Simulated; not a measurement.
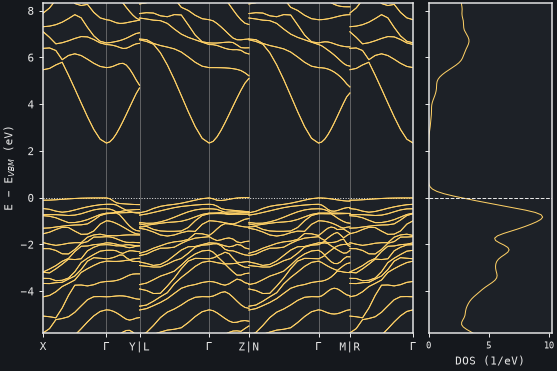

Band structure and density of states. Energies are counted from the top of the valence band. The DOS curve is built from the levels of the k mesh with Gaussians 0.55 eV wide, which also blur the band edges; ripples of that width can come from the mesh.

**Which of these calculations gave it?**
A. CsCl-type AuZn, space group Pm-3m, 2 atoms in the cell (cubic a = 3.147 Å); LDA
B. ZrTiN2, space group R-3m, 4 atoms in the primitive cell (a = 3.148 Å, c = 15.354 Å (hexagonal axes)); r2SCAN
C. Ga2O3, space group C2/m (No. 12), 10 atoms in the primitive cell (a = 6.29 Å, b = 6.29 Å, c = 5.80 Å, α = 103.41°, β = 103.41°, γ = 27.93°); LDA+SOC

C. The material is gapped. The gap along this path is 2.33 eV, from the valence-band top at Z to the conduction-band bottom at Γ; the smallest direct gap, at Γ, is only slightly larger at 2.35 eV. At Γ the top valence band lies only 0.01 eV lower. The top valence band spans 0.7 eV and the lowest conduction band 4.4 eV. The direct gaps are 5.58 eV at X and 2.35 eV at Γ.

Computed with an electronic-structure code: LDA, built-in PAW, spin-orbit coupling, no magnetisation, 9×9×5 k mesh, 420 eV cutoff.

The PAW data sets were made with another functional. LDA, GGA and most meta-GGA functionals understate gaps. The cell is at −4 GPa in this functional. In reduced coordinates of the cell that was run, X is (0, 0.5, 0), Y is (0, 0, −0.5), L is (0, 0.5, −0.5), Z is (−0.5, −0.5, 0.5), N is (−0.5, 0, 0.5), M is (−0.5, −0.5, 0) and R is (−0.5, 0, 0).

Wall-clock times: LDA band structure (2 atoms), 1.5 s on 2 threads of Arm Neoverse V2; r2SCAN band structure (4 atoms), 48 s on 2 threads of AMD EPYC 7R43 (Zen 3); LDA band structure with spin-orbit coupling (10 atoms), 2.9 min on 4 threads of Intel Xeon Platinum 8375C (Ice Lake). The times give a sense of scale, and aren't a controlled comparison. The hosts were shared, and the program was a development build.
